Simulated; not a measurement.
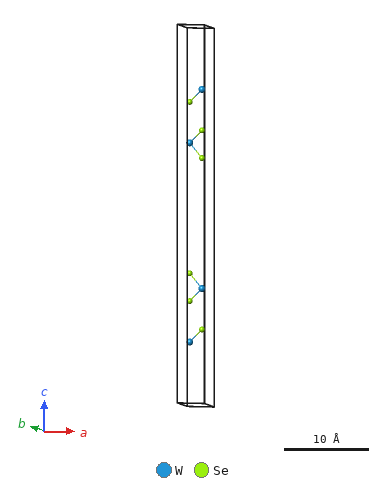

We look at a ball-and-stick model of the crystal from the side at a slight tilt. The edges of the simulation cell are marked.

W2Se3, a = 3.27 Å, b = 3.27 Å, c = 45.59 Å, α = 90.00°, β = 90.00°, γ = 120.00°.

Method used: unnamed code, DFT PBEsol, scalar-relativistic, plane waves, PAW. It ran with 420 eV cutoff, the zone sampled with 1×9×1 points, Gaussian smearing of 0.05 eV, no spin polarisation.

**Does it come out as a metal, or with a gap?**

A semiconductor at this level, with a gap of 0.22 eV on the k-mesh (the true edges may lie between mesh points, so the gap can be somewhat smaller).

Its origin is a structure based on an entry of the Materials Project, from which, or from its relaxed cell, a slab was cut. Earlier steps of the study may have refined or changed the cell and positions. An electronic-structure calculation with the program was run on it.

At this level of theory the cell isn't at rest (force components up to 1.4 eV/Å), so its distances can differ from those at equilibrium, the more so the softer the solid.

The PBEsol single point behind this (10 atoms in its input) needed 2.6 min on one thread of Arm Neoverse V2, with a peak memory of 0.84 GiB. Launch command: `dft run input.yaml --threads 1 --pin off --max-ram 2560MiB --backend cpu --events-out ev --progress --plain --runs-dir out`. The host was shared, so the time is rough. The program was a development build.
